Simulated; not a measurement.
**BN: density, localisation and related maps**

```
B N
1.0
     2.50160    0.00000    0.00000
     0.00000    6.96485    0.00000
     0.00000    0.00000    4.32890
B N
4 4
Direct
  0.00000 0.00000 0.00007
  0.50000 0.50000 0.00007
  0.50000 0.00000 0.50007
  0.00000 0.50000 0.50007
  0.50000 0.00000 0.16663
  0.00000 0.50000 0.16663
  0.00000 0.00000 0.66663
  0.50000 0.50000 0.66663
```

Space group Fmm2; a cell that goes back to a database of computed crystals (as listed there, or changed since), not necessarily the ambient phase.

Computed with an electronic-structure code, DFT r2SCAN, scalar-relativistic, plane waves, PAW.

Core electrons are frozen (PAW), and the valence fields are smoothed inside the atomic spheres.

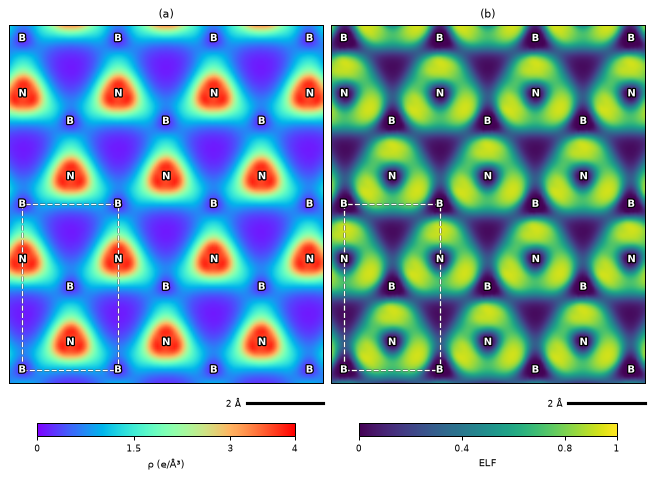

Figure 1. (a) valence electron density; (b) ELF on the (010) plane of the conventional cell.

What do the fields say about this system?

Answer. The plane passes through B and N nuclei. B–N (1.44 Å): ρ at the midpoint is about 1.8 e/Å³; the ELF peaks at about 0.95 between the atoms (a polar covalent bond). Between the atoms the lowest density in this plane is 0.14 e/Å³.

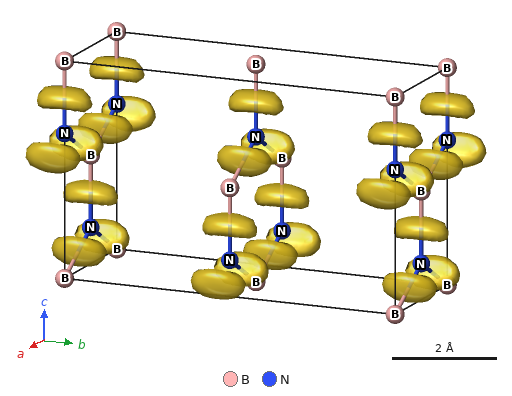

Figure 2. Isosurface of the electron localisation function at 0.85 (yellow), seen slightly off an axis. Core shells and regions of very low density are left out. Sticks mark near contacts.

Where are the electrons localised?

Answer. The surface consists of twelve regions between bonded B–N atoms (shared pairs), counted in one cell of 8 atoms. Regions shared between cells count once.

Does the calculation make it a metal, or give it a gap?

Answer. It is gapped, with a Kohn–Sham gap of 4.3 eV at the computed k-points, an upper bound to the gap of this method.

A run of the r2SCAN cell relaxation behind this (2 atoms in its input) took 40 s (wall time) on one thread of Intel Xeon Platinum 8375C (Ice Lake), with a peak memory of 0.49 GiB. The command was `dft run input.yaml --threads 1 --pin off --max-ram 2560MiB --backend cpu --events-out ev --progress --plain --runs-dir out`. The host was shared with other jobs. The program was a development build.
